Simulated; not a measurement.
Input file:

```
crystal:
  lattice:
    - [5.396657528, 0.0, 0.0]
    - [0.0, 3.4808800805, 0.0]
    - [0.0, 0.0, 5.8460821463]
  atoms:
    - { symbol: Ni, position: [1.0081807099, 0.75, 0.1901826734] }
    - { symbol: Ni, position: [0.0196142723, 0.25, 0.8098173266] }
    - { symbol: Ni, position: [0.5196142723, 0.25, 0.6901826734] }
    - { symbol: Ni, position: [0.5081807099, 0.75, 0.3098173266] }
    - { symbol: Ge, position: [0.8103268991, 0.75, 0.5874320982] }
    - { symbol: Ge, position: [0.1896731009, 0.25, 0.4125679018] }
    - { symbol: Ge, position: [0.6896731009, 0.25, 0.0874320982] }
    - { symbol: Ge, position: [0.3103268991, 0.75, 0.9125679018] }
basis:
  ecutwfc: 420
kpoints:
  mp_grid: { grid: [8, 12, 8] }
hamiltonian:
  xc: pbe
scf:
  occupations: { method: gaussian, width: 0.15 }
output:
  forces: true
  stress: true
  eigenvalues: true
  write_density: true
  write_potential: true
  elf: true
  volumetric_format: npy
```

Command:

```sh
dft run input.yaml --threads 2 --pin off --max-ram 5120MiB --backend cpu --events-out ev --progress --plain --runs-dir out
```

Below, planes, directions and counts refer to the conventional cell (a = 3.48 Å, b = 5.85 Å, c = 5.40 Å, α = 90.00°, β = 90.00°, γ = 90.00°).

Space group Pmc2₁; changed on purpose from its base cell (all Ni atoms moved +0.075 Å, as atom 1 along Cartesian [1 0 0]); not relaxed (largest force 0.5 eV/Å); computed without spin polarisation.

Level of theory: DFT PBE, scalar-relativistic, plane waves, PAW.

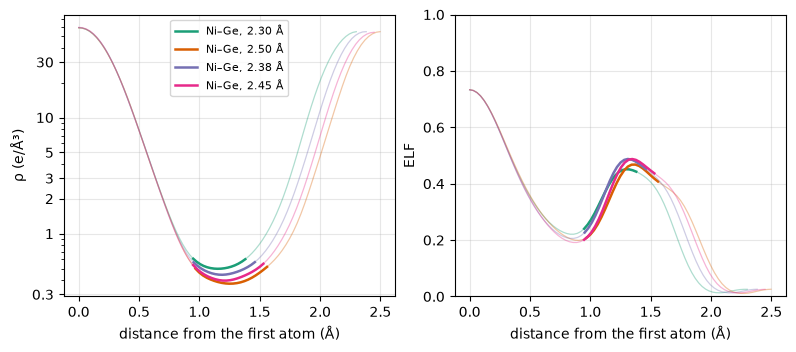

NiGe. Valence pseudo-density and ELF along straight lines between neighbouring atoms. Thin, pale parts lie inside the atomic spheres.

In a PAW calculation such maps are meaningful between the atoms, not at the nuclei.

Compare the contacts.

Answer. Ni–Ge (2.30 Å): ρ at the midpoint is about 0.5 e/Å³; the ELF is about 0.40 at the midpoint.
Ni–Ge (2.50 Å): ρ is about 0.37 e/Å³ halfway; the ELF is about 0.45 at the midpoint.
Ni–Ge (2.38 Å): ρ at the midpoint is about 0.44 e/Å³; the ELF is about 0.45 at the midpoint.
Ni–Ge (2.45 Å): the density is about 0.39 e/Å³ at the midpoint; the ELF is about 0.45 at the midpoint.

Cost: the PBE single point behind this (8 atoms in its input) took 3.2 min on 2 threads of AMD EPYC (Zen 3), with a peak memory of 1.2 GiB. The host was shared, so the time is rough. The program was a development build.
